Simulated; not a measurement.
# NdH₂: molecular dynamics

NdH₂ (24 atoms in the cell), set up with DFT LDA, scalar-relativistic, plane waves, PAW.

The structure derives from a Materials Project entry. One setting was made poor on purpose. It belongs to a series of runs on one base structure; here: an input spoilt on purpose.

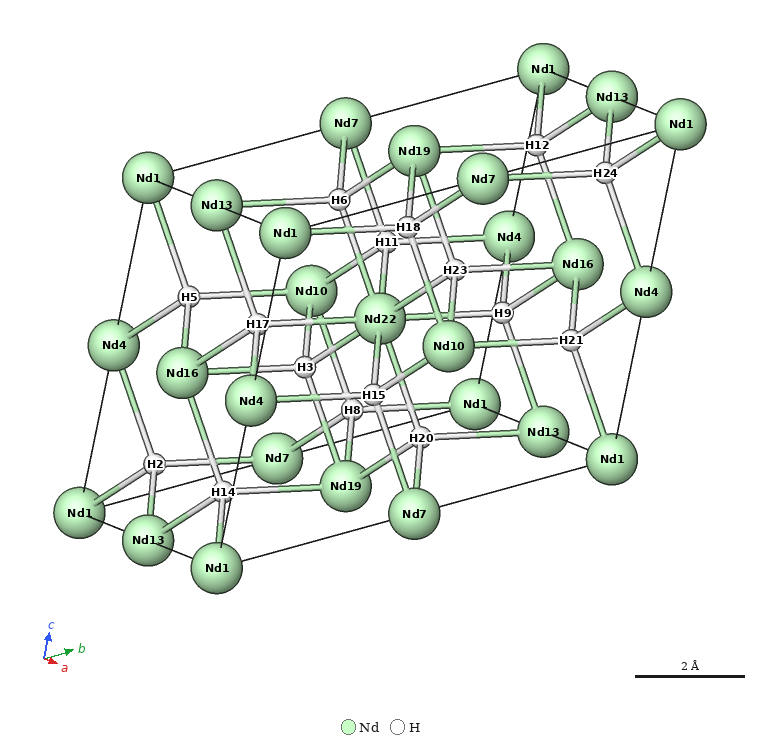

The input geometry (ball-and-stick view of the cell of the calculation, seen slightly off an axis; atoms are numbered from 1 in the order of the input).

Input
```yaml
accuracy: low
crystal:
  lattice:
    - [0.0, 5.488264, 5.488264]
    - [5.488264, 0.0, 5.488264]
    - [5.488264, 5.488264, 0.0]
  atoms:
    - { symbol: Nd, position: [0.0, 0.0, 0.0], spin: 3.0 }
    - { symbol: H, position: [0.125, 0.125, 0.125] }
    - { symbol: H, position: [0.375, 0.375, 0.375] }
    - { symbol: Nd, position: [0.0, 0.0, 0.5], spin: 3.0 }
    - { symbol: H, position: [0.125, 0.125, 0.625] }
    - { symbol: H, position: [0.375, 0.375, 0.875] }
    - { symbol: Nd, position: [0.0, 0.5, 0.0], spin: 3.0 }
    - { symbol: H, position: [0.125, 0.625, 0.125] }
    - { symbol: H, position: [0.375, 0.875, 0.375] }
    - { symbol: Nd, position: [0.0, 0.5, 0.5], spin: 3.0 }
    - { symbol: H, position: [0.125, 0.625, 0.625] }
    - { symbol: H, position: [0.375, 0.875, 0.875] }
    - { symbol: Nd, position: [0.5, 0.0, 0.0], spin: 3.0 }
    - { symbol: H, position: [0.625, 0.125, 0.125] }
    - { symbol: H, position: [0.875, 0.375, 0.375] }
    - { symbol: Nd, position: [0.5, 0.0, 0.5], spin: 3.0 }
    - { symbol: H, position: [0.625, 0.125, 0.625] }
    - { symbol: H, position: [0.875, 0.375, 0.875] }
    - { symbol: Nd, position: [0.5, 0.5, 0.0], spin: 3.0 }
    - { symbol: H, position: [0.625, 0.625, 0.125] }
    - { symbol: H, position: [0.875, 0.875, 0.375] }
    - { symbol: Nd, position: [0.5, 0.5, 0.5], spin: 3.0 }
    - { symbol: H, position: [0.625, 0.625, 0.625] }
    - { symbol: H, position: [0.875, 0.875, 0.875] }
magnetization:
  spin_polarized: true
basis:
  ecutwfc: 420.0
kpoints:
  mp_grid: { grid: [2, 2, 2] }
hamiltonian:
  xc: lda
scf:
  occupations: { method: fermi_dirac, width: 0.05 }
  lower_state_search: "off"
  max_iter: 51
md:
  timestep: 0.75
  n_steps: 20
  ensemble: nve
  temperature: 500.0
  initial_velocities: maxwell_boltzmann
  seed: 747911
  friction: 0.02
  temperature_schedule: [{ n_steps: 10, end_temperature: 100.0 }]
```

Hardware: 2 threads of Arm Neoverse V1, 24 GiB of memory available, shared host.

Command:
```bash
dft run input.yaml --threads 2 --pin off --max-ram 5120MiB --backend cpu --events-out ev --progress --plain --runs-dir out
```

What the program printed
```
Error: invalid value for `md.friction`: only applies to ensemble: nvt_langevin or npt_langevin — drop it or switch ensemble
```

What the run reported

- outcome: refused by the program
- space group of the start (tolerance 0.01 Å): Fm-3m (225)

The program refused the input: “invalid value for `md.friction`: only applies to ensemble: nvt_langevin or npt_langevin — drop it or switch ensemble” A deliberately poor setting: bad input. The input asks for low accuracy.

The LDA dynamics run behind this (24 atoms in its input) lasted 0.03 s of wall time on 2 threads of Arm Neoverse V1. The machine was shared with other jobs. The program was a development build.
